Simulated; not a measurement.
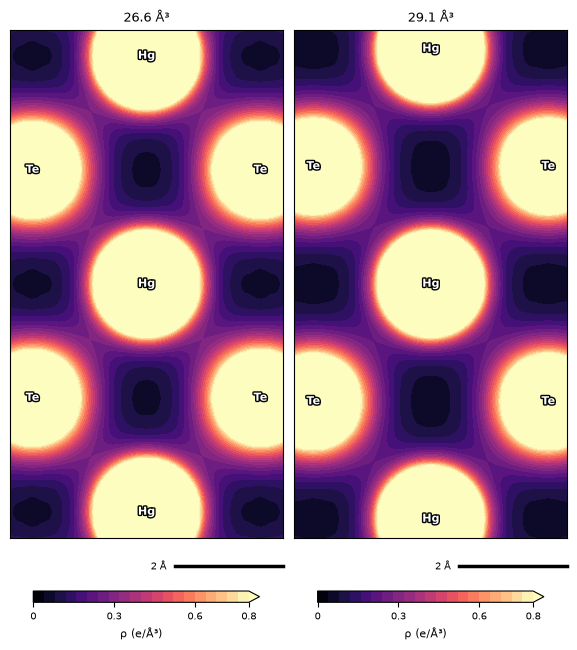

HgTe. The valence charge density (pseudo) of cells scaled evenly to different volumes (given per atom above each panel), on the (110) plane of each (indices in the axes of the cell below), at one length scale and on one colour scale.

The calculation used DFT r2SCAN, scalar-relativistic, plane waves, PAW.

The largest cell:

```yaml
crystal:
  lattice:
    - [0.00000, 3.07722, 3.07722]
    - [3.07722, 0.00000, 3.07722]
    - [3.07722, 3.07722, 0.00000]
  atoms:
    - { symbol: Hg, position: [0.00000, 0.00000, 0.00000] }
    - { symbol: Te, position: [0.50000, 0.50000, 0.50000] }
```

| volume (Å³/atom) | Hg–Te contact in the plane (Å) | ρ at its midpoint (e/Å³) | pressure (GPa) | 
| --- | --- | --- | --- |
| 26.59 | 2.985 | 0.281 | 3.8 | 
| 28.29 | 3.047 | ? | ? | 
| 29.14 | 3.077 | 0.241 | −1.5 | 

Question: Estimate the missing row, and compare with the calculation.

Answer: Over the known rows ln ρ falls by 1.67 per Å of Hg–Te distance (the line through the two), which gives 0.253 e/Å³ at 3.047 Å; the calculation gives 0.253 e/Å³. For the pressure, a straight line in volume between the neighbouring rows gives 0.3 GPa; the calculation gives 0.0.

Run times: 3 timed runs behind this (r2SCAN single point; inputs of 2 atoms) took 27 to 95 s of wall time each, on one thread of Intel Xeon at 2.5 GHz (Skylake/Cascade Lake). Launch command: `dft run input.yaml --threads 1 --pin off --max-ram 2560MiB --backend cpu --events-out ev --progress --plain --runs-dir out`. The hosts were shared with other jobs. The program was a development build.
